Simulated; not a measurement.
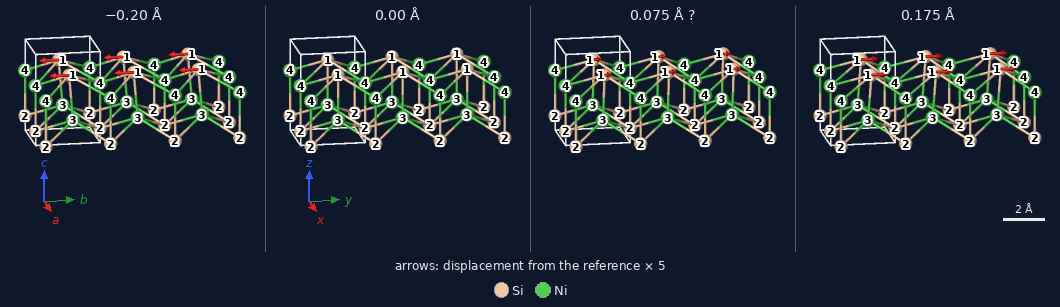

A scan of solid SiNi (Pmmn): Si1 (one in each cell of 4 atoms) is moved along Cartesian [0 1 0], all else fixed. The picture is a ball-and-stick view of the cell of the calculation, repeated 2 × 3 × 1 with one cell outlined, seen from a free direction. Red arrows: displacements from the reference.

All numbers below come from an electronic-structure code, DFT PBEsol, scalar-relativistic, plane waves, PAW. (plane-wave cutoff 420 eV; k-point mesh 16 × 14 × 10; occupations gaussian; smearing width 0.15 eV; no spin polarisation). Energies (free energies at the smearing named) are counted from the cell as listed in its source, which wasn't relaxed.

```
displacement (Å)  E − E(ref) (meV/cell)
          −0.200                  132.2
          −0.100                   32.7
           0.000                    0.0
           0.025                    2.0
           0.050                    8.2
           0.075                      ?
           0.125                   51.2
           0.150                   74.0
           0.175                  100.9
```

### Fill in the missing row.

A straight line between the two neighbours gives 22.5 meV/cell. A cubic through the four nearest rows (0.025, 0.050, 0.125, 0.150) gives, with Lagrange weights, (−0.3000)(2.0) + (1.0000)(8.2) + (0.5000)(51.2) + (−0.2000)(74.0) = 18.4 meV/cell. The calculation gives 18.4 meV/cell, so the cubic is right to the digits shown and the straight line 4.1 meV/cell too high, as the curve bends upwards here.

The whole profile:

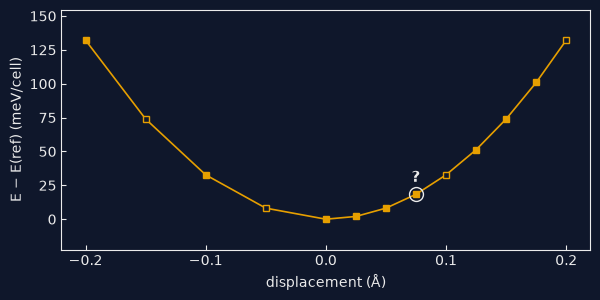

Limits of the set-up: an element that often carries a moment was run without spin polarisation.

Time and hardware: 9 of the runs behind this (PBEsol single point; inputs of 4 atoms) needed 5.7 to 19 s of wall time each (median 14 s), on 4 threads of Arm Neoverse V2. Launch command: `dft run input.yaml --threads 4 --pin off --max-ram 9216MiB --backend cpu --events-out ev --progress --plain --runs-dir out`. The hosts were shared, and the program was a development build.
